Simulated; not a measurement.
InSi31: several calculations on one system

### Relaxation

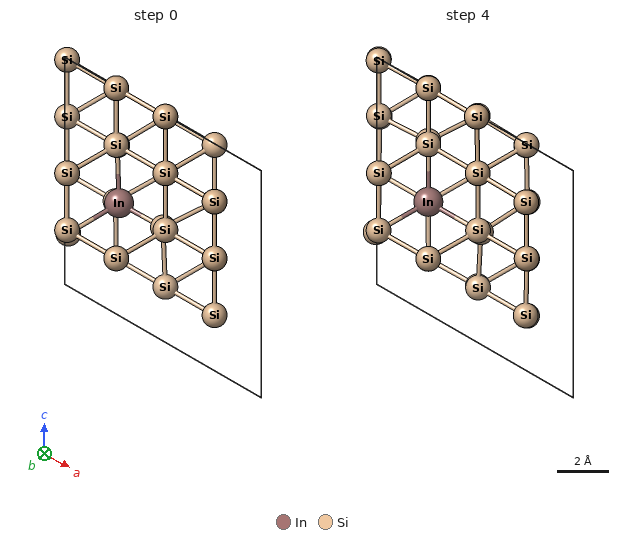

The structure of a defect cell of composition InSi31 before (left) and after (right) a relaxation, at one scale.

A ball-and-stick model of the cell of the calculation (origin shifted), seen along the b axis.

Case: In on a Si site (a), charge +0, atoms relaxed at the host's cell.

All numbers below come from DFT PBE, scalar-relativistic, plane waves, PAW.

The input:
```yaml
crystal:
  lattice:
    - [5.4700937624, -5.4700937624, 5.4700937624]
    - [-5.4700937624, 5.4700937624, 5.4700937624]
    - [-5.4700937624, -5.4700937624, -5.4700937624]
  atoms:
    - { symbol: In, position: [0.2640264059, 0.0013513493, 0.0006538061], spin: 0.2 }
    - { symbol: Si, position: [0.5, 0.0, 0.75] }
    - { symbol: Si, position: [0.75, 0.0, 0.5] }
    - { symbol: Si, position: [0.0, 0.25, 0.0] }
    - { symbol: Si, position: [0.25, 0.25, 0.75] }
    - { symbol: Si, position: [0.0, 0.0, 0.25] }
    - { symbol: Si, position: [0.75, 0.5, 0.0] }
    - { symbol: Si, position: [0.5, 0.25, 0.5] }
    - { symbol: Si, position: [0.75, 0.25, 0.25] }
    - { symbol: Si, position: [0.0, 0.5, 0.75] }
    - { symbol: Si, position: [0.5, 0.75, 0.0] }
    - { symbol: Si, position: [0.25, 0.5, 0.5] }
    - { symbol: Si, position: [0.75, 0.75, 0.75] }
    - { symbol: Si, position: [0.5, 0.5, 0.25] }
    - { symbol: Si, position: [0.0, 0.75, 0.5] }
    - { symbol: Si, position: [0.25, 0.75, 0.25] }
    - { symbol: Si, position: [0.2550668165, -0.0012644006, 0.2511431617], spin: 0.2 }
    - { symbol: Si, position: [0.4874525139, 0.0009104833, 0.0051969464], spin: 0.2 }
    - { symbol: Si, position: [0.75, 0.0, 0.75] }
    - { symbol: Si, position: [0.0, 0.25, 0.25] }
    - { symbol: Si, position: [0.2462335881, 0.2455460967, 0.0006312539], spin: 0.2 }
    - { symbol: Si, position: [0.0, 0.0, 0.5] }
    - { symbol: Si, position: [0.75, 0.5, 0.25] }
    - { symbol: Si, position: [0.5, 0.25, 0.75] }
    - { symbol: Si, position: [0.75, 0.25, 0.5] }
    - { symbol: Si, position: [0.0, 0.5, 0.0] }
    - { symbol: Si, position: [0.5, 0.75, 0.25] }
    - { symbol: Si, position: [0.25, 0.5, 0.75] }
    - { symbol: Si, position: [0.75, 0.75, 0.0] }
    - { symbol: Si, position: [0.5, 0.5, 0.5] }
    - { symbol: Si, position: [0.0058698075, 0.7368410168, 0.7375285695], spin: 0.2 }
    - { symbol: Si, position: [0.25, 0.75, 0.5] }
  host:
    lattice:
      - [0.0, 2.7350468812, 2.7350468812]
      - [2.7350468812, 0.0, 2.7350468812]
      - [2.7350468812, 2.7350468812, 0.0]
    atoms:
      - { symbol: Si, position: [0.75, 0.75, 0.75] }
      - { symbol: Si, position: [0.5, 0.5, 0.5] }
basis:
  ecutwfc: 420
  xc_grid: 2
kpoints:
  mp_grid: { grid: [3, 3, 3], shift: [0.0, 0.0, 0.0] }
hamiltonian:
  xc: pbe
scf:
  occupations: { method: gaussian, width: 0.01 }
output:
  forces: true
  stress: false
  eigenvalues: true
  populations: true
  charged_corrections:
    defect_position: [0.25, 0.0, 0.0]
    epsilon: [[12.9823, 0.0, 0.0], [0.0, 12.9823, 0.0], [0.0, 0.0, 12.9823]]
  write_density: true
  write_potential: true
  elf: true
  volumetric_format: npy
magnetization:
  spin_polarized: true
relax:
  adjacent_minimum: "off"
  f_tol: 0.025
  max_steps: 45
```

Run as
```bash
dft run input.yaml --threads 4 --pin off --max-ram 8192MiB --backend cpu --events-out ev --progress --plain --runs-dir out
```

Q: Describe what moved and what it gained.

A: The atom that moves furthest is Si18 (0.31 Å roughly along +a). By element the largest moves are Si 0.31 Å, In 0.12 Å. The cell doesn't change. Some distances before and after: In1–Si18 2.104 → 2.534 Å, Si13–Si31 2.508 → 2.341 Å, In1–Si21 2.375 → 2.534 Å, In1–Si17 2.411 → 2.537 Å. Bond angles that change, for instance: In1–Si21–Si4 114.3° → 106.5°, Si2–Si18–Si11 105.4° → 112.4°, In1–Si18–Si9 113.3° → 106.3°. Over 3 accepted moves (4 points after the start) the energy falls by 1.826 eV per cell of the calculation. Largest force component: 4.9 eV/Å at the start, 0.017 eV/Å at the end. 1 step only repeated the SCF at the same geometry. The program noted that the starting moments weren't kept. Cost: 10 min on 4 threads of Intel(R) Xeon(R) Processor @ 2.10GHz (Emerald Rapids) (shared host), peak memory 2.6 GiB.

### Relaxation

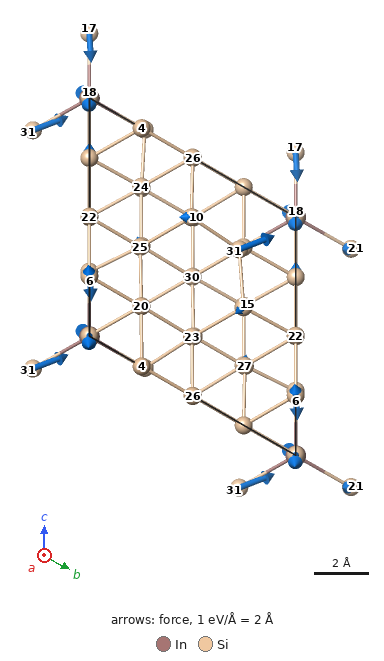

Starting geometry of a defect cell of composition InSi31 (cell charge −1) with the computed forces as blue arrows. A ball-and-stick model of the cell of the calculation, seen along the a axis.

Case: In on a Si site (a), charge -1, atoms relaxed at the host's cell.

All numbers below come from DFT PBE, scalar-relativistic, plane waves, PAW. (plane-wave cutoff 420 eV; k-point mesh 2 × 2 × 2; occupations gaussian; smearing width 0.01 eV; mesh shifted by (0.5, 0.5, 0.5); no spin polarisation; atoms relaxed in a fixed cell; force threshold 0.025 eV/Å; at most 45 steps)

What follows when this structure is relaxed?

It isn't relaxed: the largest force vector, on the In atom, is 0.83 eV/Å. The atoms end up moving mostly along the starting forces (cosine between the two patterns 0.87). The energy falls by 80.7 meV per cell of the calculation in 2 accepted moves (3 points after the start). The largest force component goes from 0.81 to 0.0061 eV/Å. 1 step only repeated the SCF at the same geometry. A Si atom moves most: 0.062 Å roughly along [1 3 3]. By element the largest moves are Si 0.062 Å, In 0.045 Å. The lattice vectors keep their values. Near-neighbour distances that change, for instance: In–Si 2.587 → 2.525 Å, In–Si 2.467 → 2.525 Å, Si–Si 2.382 → 2.339 Å, Si–Si 2.309 → 2.339 Å. Among the angles between lasting bonds that change: Si–Si–Si 114.8° → 112.1°. The run took 99 s on 4 threads of Intel(R) Xeon(R) Processor @ 2.10GHz (Emerald Rapids), with other jobs on the host, peak memory 1.5 GiB.

Limits of the set-up: the cell is charged, on a uniform background, and energies carry no finite-size correction.

### Defect

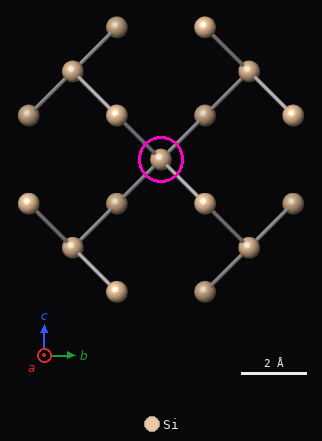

Perfect Si. A ball-and-stick model of the atoms within 5.4 Å of one point, in a slice 3.4 Å thick across the line of sight, seen along the a axis.

The calculation used DFT PBE, scalar-relativistic, plane waves, PAW. Set-up: plane-wave cutoff 420 eV; k-point mesh 2 × 2 × 2; occupations gaussian; smearing width 0.01 eV; mesh shifted by (0.5, 0.5, 0.5); collinear spin. The cell is small and the k-mesh coarse, so the numbers are rough. The axes drawn are those of the host's conventional cell.

A silicon atom is replaced by indium at the ringed place, in charge state 0. The supercell has 32 sites, and the atoms are relaxed at the host's cell.

### Predict the relaxed surroundings of the defect.

In the host the Si atom has 4 Si at 2.37 Å; the In atom ends with 4 Si at 2.55 to 2.57 Å. Of the host's atoms, a silicon atom moves furthest from its site, by 0.19 Å.

The relaxed defect, seen from the same direction:

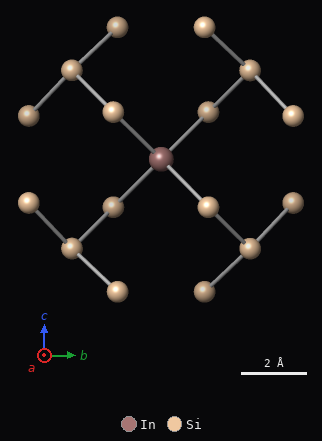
